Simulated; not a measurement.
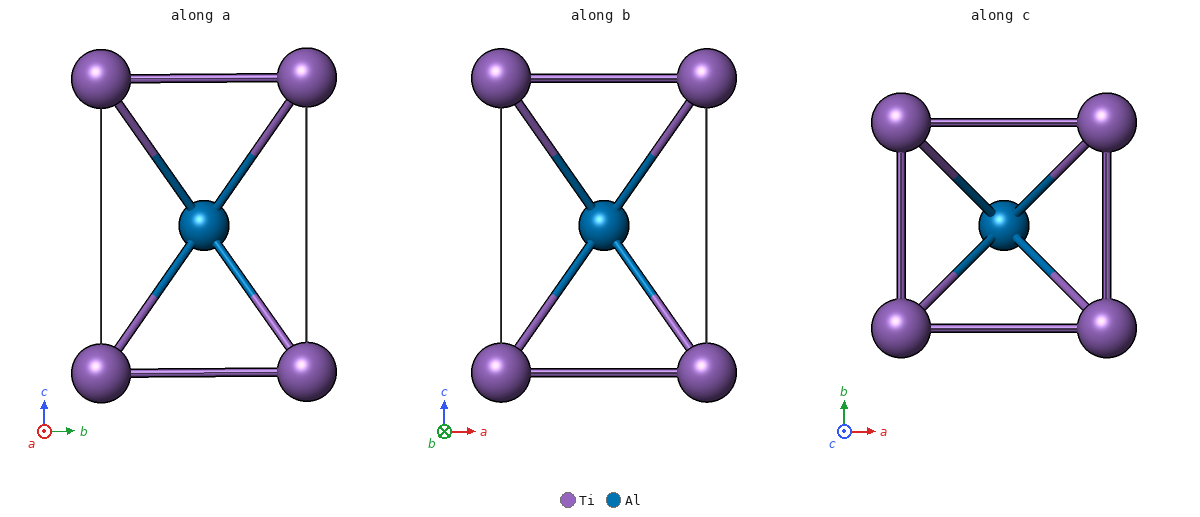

Crystal structure, ball-and-stick style, seen along the a axis, along the b axis and along the c axis. Thin lines show the unit cell, with boundary atoms drawn in all their periodic places.

Cell parameters: a = 2.84 Å, b = 2.84 Å, c = 4.06 Å, α = 89.57°, β = 90.00°, γ = 90.00°.

Sticks mark Al–Al up to 2.95 Å, Al–Ti up to 3.19 Å, Ti–Ti up to 3.18 Å (cut-off distances).

The composition is TiAl.

How do the bonded atoms link up through the crystal?

The bonds build a three-dimensional framework.

Which symmetric structure lies closest to this one?

Strictly the space group is P2/m (No. 10, within 0.01 Å). It is a distorted form of a primitive tetragonal structure, space group P4/mmm (No. 123) within 0.25 Å: CuAu (L1₀) type.

Its origin is a structure as deposited in the Crystallography Open Database. The cell was then strained or its atoms displaced on purpose. It went into a calculation with the program.

Time and hardware: the PBE single point behind this (2 atoms in its input) took 18 s of wall time on one thread of Intel Xeon Platinum 8259CL (Skylake/Cascade Lake), with a peak memory of 0.62 GiB. The host was shared, so the time is rough. The program was a development build.
